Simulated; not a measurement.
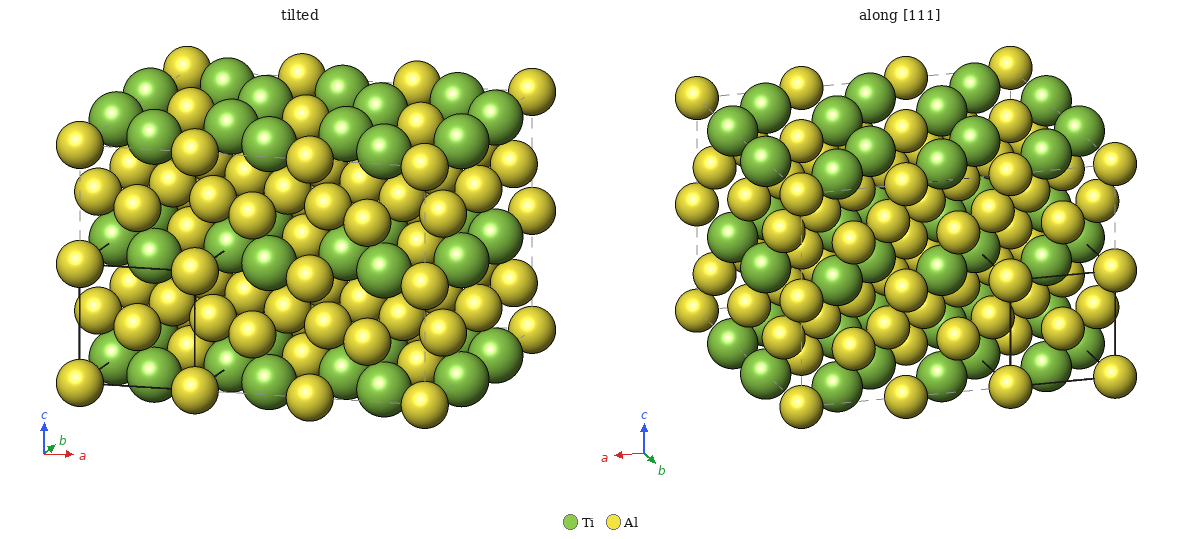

Spheres-only representation of a periodic structure, projected slightly off an axis and along [111]. Solid lines give the conventional unit cell, repeated here 3×1×2 times.

What can be read from this drawing?

The material is TiAl₂. Space group Cmmm (No. 65), lattice base-centred orthorhombic. The cell has 12 atoms, namely 4 Ti, 8 Al. Ti is surrounded by ten Al and two Ti in a distorted cuboctahedral arrangement. Al takes three kinds of site: 2a with eight Al and four Ti in a cuboctahedral arrangement; 4j with six Ti and six Al in a cuboctahedral arrangement; 2c with eight Al and four Ti in a cuboctahedral arrangement. Some metal-metal contacts may not be counted.

Starting structure: a structure as deposited in the Crystallography Open Database. It was relaxed with the program, DFT r2SCAN, scalar-relativistic, plane waves, PAW under a constraint or pressure on the cell, so some stress remains.

At this level of theory the cell isn't at rest (compressed, at 60 GPa), so its distances can differ from those at equilibrium, the more so the softer the solid.

Time and hardware: the run behind this (6 atoms in its input) took 3 min of wall time on one thread of AMD EPYC 7R43 (Zen 3), with a peak memory of 0.91 GiB. Command: `dft run input.yaml --threads 1 --pin off --max-ram 2560MiB --backend cpu --events-out ev --progress --plain --runs-dir out`. The host was shared with other jobs. The program was a development build.
